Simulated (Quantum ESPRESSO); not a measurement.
```yaml
crystal:
  lattice:
    - [3.99240, 0.00000, 0.00000]
    - [-1.99620, 3.45752, 0.00000]
    - [0.00000, 0.00000, 7.03236]
  atoms:
    - { symbol: Hf, position: [0.00000, 0.00000, 0.00000] }
    - { symbol: Te, position: [0.66667, 0.33333, 0.75270] }
    - { symbol: Te, position: [0.33333, 0.66667, 0.24730] }
```

Space group P-3m1; a structure from a database of computed crystals, not necessarily the ambient phase.

Level of theory: Kohn-Sham DFT of a periodic cell, PBE, SSSP 1.3 efficiency PBE in Quantum ESPRESSO 7.5.

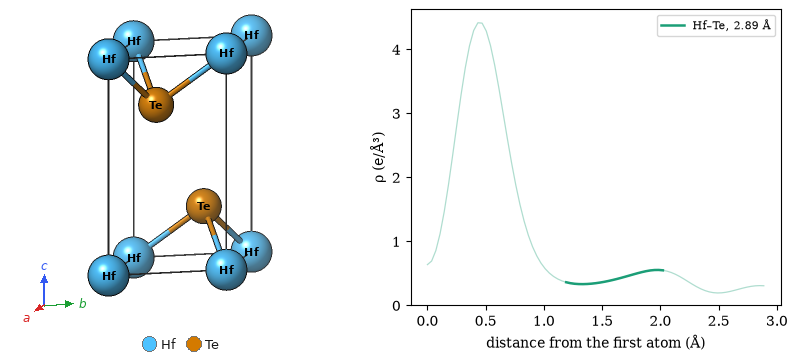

HfTe2. Valence charge density (pseudo) along straight lines between neighbouring atoms. Thin, pale parts lie inside the atomic spheres. The structure is drawn too.

In a pseudopotential calculation such maps are meaningful between the atoms, not at the nuclei.

What can be read from the curves?

Hf–Te (2.89 Å): the density is about 0.35 e/Å³ at the midpoint.

Time and hardware: a run of the PBE single point behind this (3 atoms in its input) needed 1.7 min on one thread of AMD EPYC 7R43 (Zen 3). The host was shared with other jobs, which can slow a run.
